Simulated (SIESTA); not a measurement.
# CdSe: 7 runs along one coordinate

System: CdSe (P6₃mc, 4 atoms in the cell).
Method: Kohn-Sham DFT of a periodic cell, RGE2, PseudoDojo 0.4 standard NC, numerical atomic orbitals, no spin polarisation (SIESTA 5.4.2).

The 7 runs differ only in the geometry, by an even scaling of the cell at fixed fractional positions. The structure derives from an entry of the Crystallography Open Database.

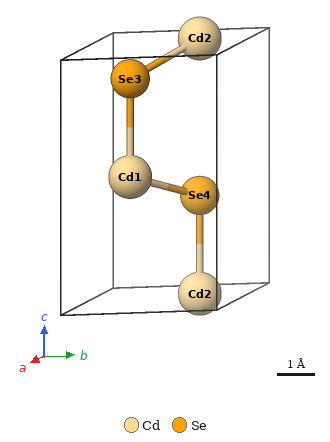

Figure 1. The structure of run 4 (ball-and-stick view of the cell of the calculation, seen slightly off an axis; atoms are numbered from 1 in the order of the input).

### Input of run 4
```
SystemName                      Cadmoselite
SystemLabel                     CdSe
NumberOfSpecies                 2
NumberOfAtoms                   4
%block ChemicalSpeciesLabel
  1  48 Cd
  2  34 Se
%endblock ChemicalSpeciesLabel

LatticeConstant                 1.0 Ang
%block LatticeVectors
     4.3000000000     0.0000000000     0.0000000000
    -2.1500000000     3.7239092363     0.0000000000
     0.0000000000     0.0000000000     7.0200000000
%endblock LatticeVectors
AtomicCoordinatesFormat         Fractional
%block AtomicCoordinatesAndAtomicSpecies
     0.6666666667     0.3333333333     0.5000000000  1  Cd
     0.3333333333     0.6666666667     0.0000000000  1  Cd
     0.6666666667     0.3333333333     0.8850000000  2  Se
     0.3333333333     0.6666666667     0.3850000000  2  Se
%endblock AtomicCoordinatesAndAtomicSpecies

%block kgrid.MonkhorstPack
    7   0   0  0.0
    0   7   0  0.0
    0   0   4  0.0
%endblock kgrid.MonkhorstPack
%block XC.Mix
  2
  GGA LIBXC-00-GGA_X_RGE2 1.0 0.0
  GGA LIBXC-00-GGA_C_RGE2 0.0 1.0
%endblock XC.Mix
PAO.BasisSize                   DZP
PAO.EnergyShift                 0.002 Ry
Mesh.Cutoff                     800 Ry
OccupationFunction              FD
ElectronicTemperature           0.05 eV
MaxSCFIterations                120
SCF.MustConverge                false
SCF.Mixer.Method                Pulay
SCF.Mixer.Weight                0.25
SCF.Mixer.History               8
SCF.DM.Tolerance                5.0e-05
SCF.H.Tolerance                 1.0e-03 eV
WriteForces                     true
Charge.Mulliken                 end
BandLinesScale                  ReciprocalLatticeVectors
%block BandLines
    1    0.000000   0.000000   0.000000  \Gamma
   11    0.500000   0.000000   0.000000  M
    7    0.333333   0.333333   0.000000  K
   13    0.000000   0.000000   0.000000  \Gamma
    6    0.000000   0.000000   0.500000  A
   11    0.500000   0.000000   0.500000  L
    7    0.333333   0.333333   0.500000  H
   13    0.000000   0.000000   0.500000  A
    1    0.500000   0.000000   0.500000  L
    6    0.500000   0.000000   0.000000  M
    1    0.333333   0.333333   0.000000  K
    6    0.333333   0.333333   0.500000  H
%endblock BandLines
```

Command:
```bash
siesta CdSe.fdf > CdSe.out 2>&1
```

Run 5 has the same physical settings and fractional positions; its lattice vectors (Å) are:
```
   4.328478    0.000000    0.000000
  -2.164239    3.748572    0.000000
   0.000000    0.000000    7.066491
```

### Results, with one run withheld

```csv
run,volume per atom (Å³),"free energy per atom, from the lowest run given (meV)",pressure (GPa),gap on the mesh (eV)
1,26.416,55.34,6.80,1.15
2,26.978,34.43,5.15,1.09
3,27.540,19.01,3.70,1.02
4,28.102,8.27,2.43,0.96
5,28.665,?,?,?
6,29.227,0.00,0.22,0.85
7,29.789,0.87,−0.70,0.79
```

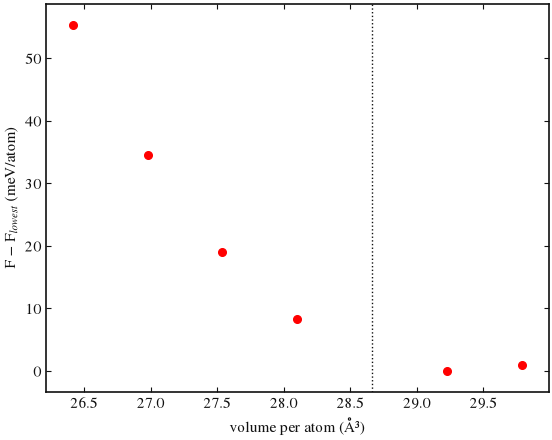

Figure 2. Free energy per atom of the runs given; the dotted line marks run 5.

What should run 5 give?

A cubic polynomial in V^(−2/3) (the Birch–Murnaghan form), fitted to the 6 runs given, misses them by at most 0.15 meV per atom. With x = V^(−2/3) − 0.10854 Å⁻², it reads F = 10.565 + 6422.5 x + 9.8182e+05 x² + 6.3182e+06 x³ (meV per atom). At run 5 it gives 2.23 meV per atom, and the run itself gives 1.98. The slope of the fit gives a pressure −dF/dV of 1.19 GPa there, and the run prints 1.26 GPa. The two needn't agree exactly: the fit is approximate, and the printed stress carries an error of its own. The fit has its minimum at 29.325 Å³ per atom, where V d²F/dV² gives 49.3 GPa. Cell shape and fractional positions are held, so this is the stiffness under even scaling; the relaxed bulk modulus wasn't computed. The gap on the mesh goes, without turning, from 1.15 eV in run 1 to 0.79 eV in run 7; run 5 has 0.90 eV. These are gaps of this functional on this mesh, which can miss the band edges; they aren't the measured gap.

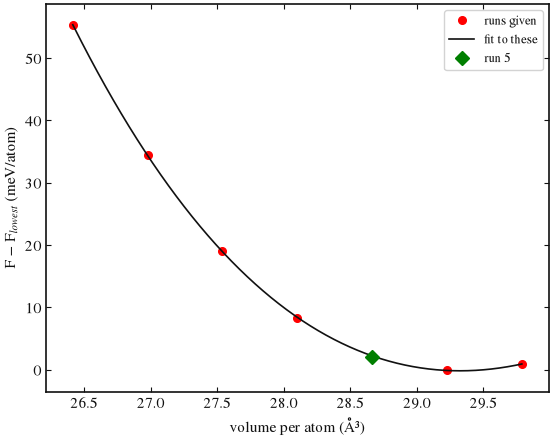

Figure 3. The fit and the withheld run.

### Some lines of the output (run 5)
```
[...]
outcell: Cell volume (Ang**3)        :    114.6581
stepf: Fermi-Dirac step function
siesta: Etot    =    -16113.845777
siesta: FreeEng =    -16113.845777
        iscf     Eharris(eV)        E_KS(eV)     FreeEng(eV)     dDmax    Ef(eV) dHmax(eV)
siesta: E_KS(eV) =           -16116.1918
siesta: E_KS - E_eggbox =    -16116.1918
siesta: Etot    =    -16116.191840
siesta: FreeEng =    -16116.191843
siesta:         Fermi =      -4.450787
siesta: Cell volume =        114.658123 Ang**3
    Orbital volume contribution        =           3.584963 eV
```

Notes on the run: xc_check: WARNING: Pseudopotential generated with GGA PBE functional. With a small basis of atomic orbitals these values can differ much from converged plane-wave results.

Wall-clock times with 4 atoms in the input: RGE2 band structure, 34 s; RGE2 single point (6 runs), 35 to 47 s each. They ran on one thread of Arm Neoverse V2. This isn't a like-for-like benchmark. The hosts were shared with other jobs.
